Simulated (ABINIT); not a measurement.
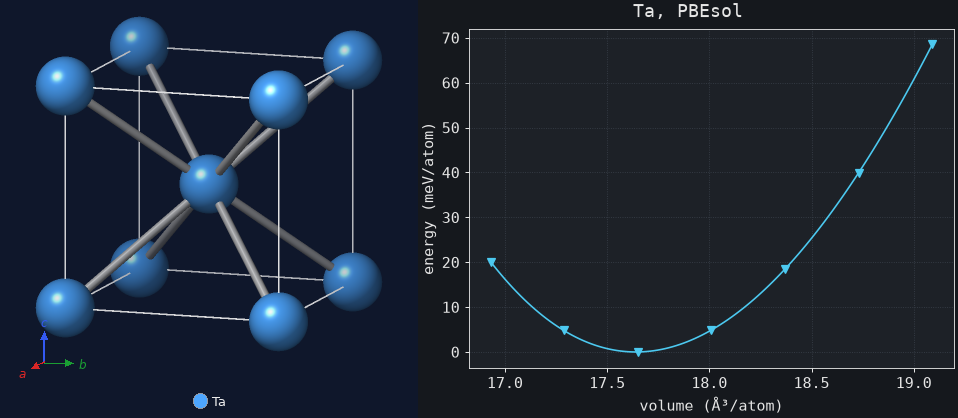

The figure shows the energy against volume for Ta, space group Im-3m (No. 229). The conventional cell is drawn beside the plot.

Cell as given: a = 2.860 Å, b = 2.860 Å, c = 2.860 Å, α = 109.47°, β = 109.47°, γ = 109.47°; 1 atom.

How it was computed, with ABINIT 10.8.3: plane-wave DFT, spinors without magnetism; energies at scaled volumes of the given cell, shape and fractions fixed, counted from the fit's minimum, third-order Birch-Murnaghan fit. Level: PBEsol, spin-orbit coupling, no spin polarisation.

k mesh 11×11×11; occupations Fermi–Dirac; smearing width 0.05 eV; potentials JTH PAW PBE v2.0; wave cutoff 408.2 eV; program settings ecut fine grid 816.342 eV.

The numbers behind the figure:

```
volume (Å³/atom)  energy (meV/atom)
           16.93              20.11
           17.29               4.81
           17.65              -0.12
           18.01               4.95
           18.37              18.54
           18.73              39.87
           19.09              68.55
```

Caveats: pressures at fixed basis lie under the slope of the energies; the cutoff is too low for a sound stress, which is left out.

Timing: the PBEsol equation of state with spin-orbit coupling behind this took 1.9 min of wall time on one thread of Arm Neoverse V2. Launch command: `abinit run.abi > log 2>&1`. The host was shared, so the time is rough.
